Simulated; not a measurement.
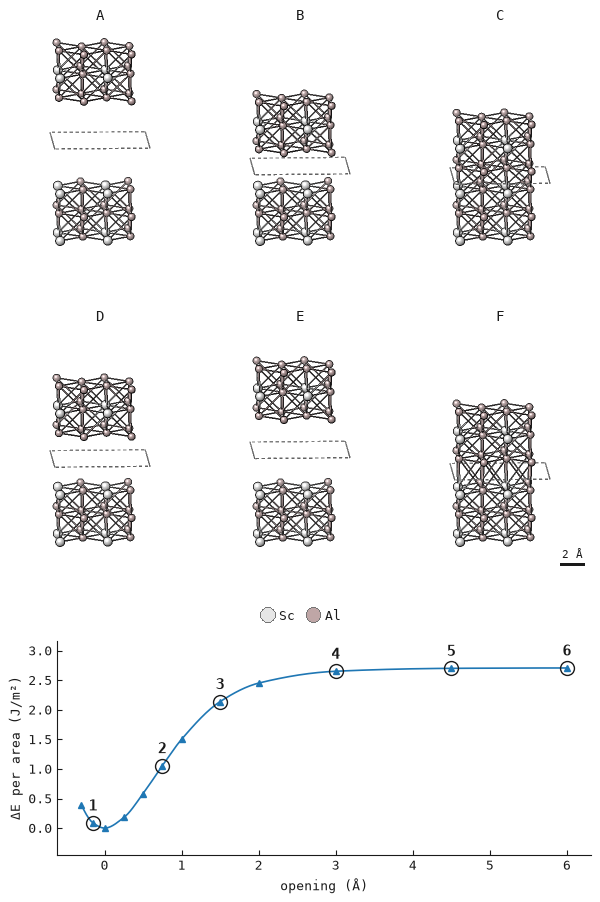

A scan of solid ScAl$_{3}$ (Pm-3m): the crystal is pulled apart rigidly along the normal of the (1 0 0) plane of the conventional cell, at a cut between a plane of Al/Sc below and one of Al above, 2.05 Å apart. One cut stands in each cell, which starts 12.3 Å high; nothing is relaxed, and the dashed outline marks the cut. The frames are shuffled; the numbered points of the plot belong to them. The picture is a ball-and-stick view of the layers on both sides of the cut, seen from the side, nearly along the cut plane.

Theory: DFT PBE, scalar-relativistic, plane waves, PAW. (plane-wave cutoff 420 eV; k-point mesh 11 × 11 × 4; occupations gaussian; smearing width 0.15 eV; no spin polarisation). Energies (free energies at the smearing named) are counted from the relaxed crystal.

**Match the frames to the points.**

Point 1 is frame C (the opening −0.15 Å, 0.088 J/m²); 2 is frame F (the opening 0.75 Å, 1.056 J/m²); 3 is frame B (the opening 1.50 Å, 2.139 J/m²); 4 is frame D (the opening 3.00 Å, 2.651 J/m²); 5 is frame E (the opening 4.50 Å, 2.700 J/m²); 6 is frame A (the opening 6.00 Å, 2.707 J/m²). At the widest opening, 6.00 Å, the energy has risen by 2.707 J/m², where the curve has levelled off: this is the ideal work of separation, the sum of the two unrelaxed surface energies of a slab 12.3 Å thick. The steepest rise lies between 0.50 Å and 0.75 Å, with a mean traction of about 19 GPa. Pressing the cut together by 0.30 Å costs 0.390 J/m².

Cost: 12 of the runs behind this (PBE single point; inputs of 12 atoms) took 20 to 40 s of wall time each (median 26 s), on 2 threads of Arm Neoverse V1. Launch command: `dft run input.yaml --threads 2 --pin off --max-ram 5120MiB --backend cpu --events-out ev --progress --plain --runs-dir out`. The hosts were shared, and the program was a development build.
